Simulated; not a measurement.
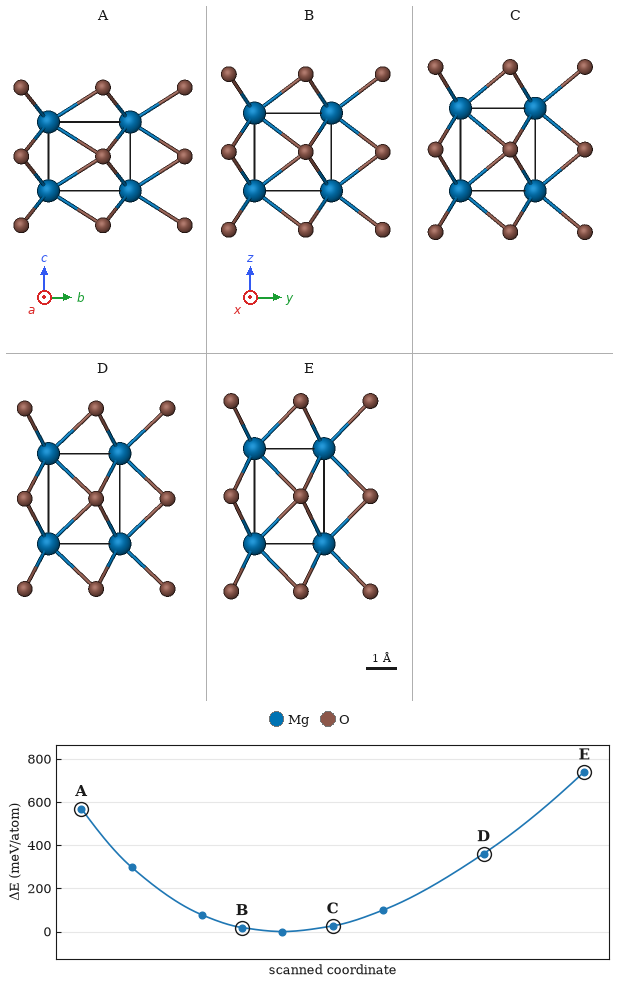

A scan of a crystal of MgO (P-6m2) along one coordinate. x, y and z are the Cartesian axes of the input. A ball-and-stick model of the cell of the calculation, seen along the a axis.

Theory: DFT PBE, scalar-relativistic, plane waves, PAW. Settings: plane-wave cutoff 420 eV; k-point mesh 12 × 12 × 10; occupations gaussian; smearing width 0.05 eV; no spin polarisation. Energies (free energies at the smearing named) are counted from the relaxed crystal.

### Which coordinate changes from frame to frame?

The ratio of the cell's length along z to its lengths across, counted as 1 for the reference, is changed at fixed volume (a c/a path), with the atoms kept at their fractional coordinates. In the frames the relative ratio is 0.80 (A), 0.96 (B), 1.05 (C), 1.20 (D), 1.30 (E). The lowest computed point lies at the relative ratio 1.00 (0 meV/atom). The end points stand at 570 meV/atom (0.80) and 740 meV/atom (1.30). The distortion keeps the space group P-6m2. At the relative ratio 1.30 the cell of the drawing goes a 2.938 → 2.692 Å, b 2.938 → 2.692 Å, c 2.680 → 3.192 Å. The band gap on the mesh, 3.02 eV in the reference, closes at 1.30.

Run times: 9 of the runs behind this (PBE single point; inputs of 2 atoms) needed 1.1 to 1.7 s of wall time each (median 1.3 s), on one thread of Intel Xeon 6975P-C (Granite Rapids). Launch command: `dft run input.yaml --threads 1 --pin off --max-ram 2560MiB --backend cpu --events-out ev --progress --plain --runs-dir out`. The hosts were shared, and the program was a development build.
